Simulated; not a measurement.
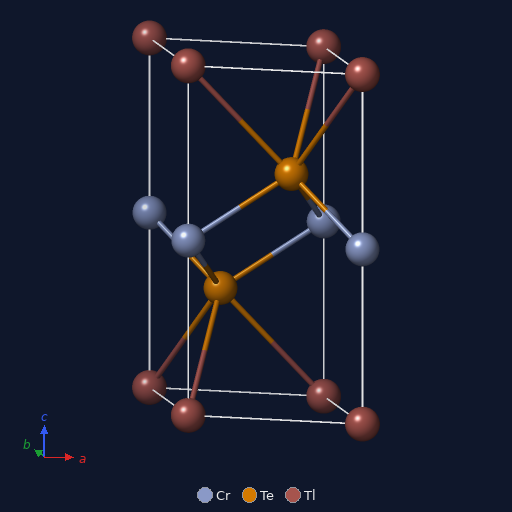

System: TlCrTe₂, space group P-3m1 (No. 164). The picture shows the cell.

The given structure:
```xyz
4
Lattice="4.1092 0.0000 0.0000 -2.0546 3.5587 0.0000 0.0000 0.0000 7.9513" Properties=species:S:1:pos:R:3 pbc="T T T"
Cr    0.0000    0.0000    3.9756
Te    2.0546    1.1862    5.4098
Te    0.0000    2.3725    2.5415
Tl    0.0000    0.0000    0.0000
```

Calculation: plane-wave density functional theory, PAW datasets, Gaussian smearing 0.05 eV: exchange couplings of a collinear magnet by the force theorem, energy is minus the sum of J e_i.e_j over ordered pairs of unit vectors (each pair twice, positive J parallel). Level: PBE, collinear spin, no spin-orbit coupling. The state reached is ferromagnetic.

PAW set soft_2; wave cutoff 420 eV; k mesh 8×8×4.

Describe the result: the exchange couplings J of atom 1 (Cr) to its nearest 8 shells of magnetic neighbours. The cases: 4.11 Å; 7.12 Å; 7.95 Å; 8.22 Å; 8.95 Å; 10.67 Å 1; 10.67 Å 2; 10.87 Å.

The nearest shell has J = 8.44 meV, which favours parallel moments. The least value, −0.303 meV, is that of 10.67 Å 2, and the largest, 8.442 meV, that of 4.11 Å. The partner atom is 1 in every case.

```csv
neighbour shell,exchange coupling J (meV),number of such neighbours,partner atom
4.11 Å,8.442,6,1
7.12 Å,-0.193,6,1
7.95 Å,0.000,2,1
8.22 Å,-0.156,6,1
8.95 Å,0.009,12,1
10.67 Å 1,0.003,6,1
10.67 Å 2,-0.303,6,1
10.87 Å,-0.020,12,1
```

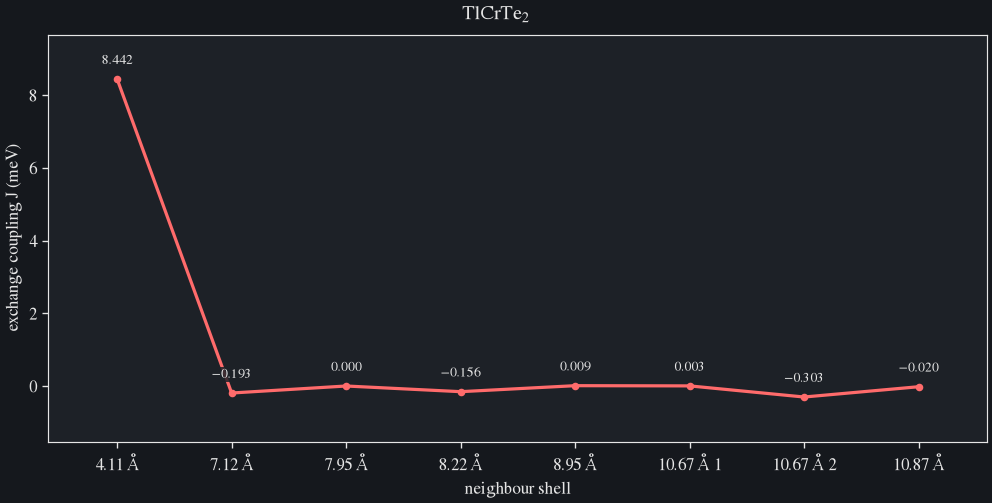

Note: couplings not converged in the mesh; no spin-orbit coupling, which matters for these elements.

Cost: the PBE single point behind this (4 atoms in its input) took 2.2 min on 4 threads of Arm Neoverse V2, with a peak memory of 2.4 GiB. Launch command: `dft run input.yaml --threads 4 --pin off --max-ram 9216MiB --backend cpu --events-out ev --progress --plain --runs-dir out`. The host was shared, and the program was a development build.
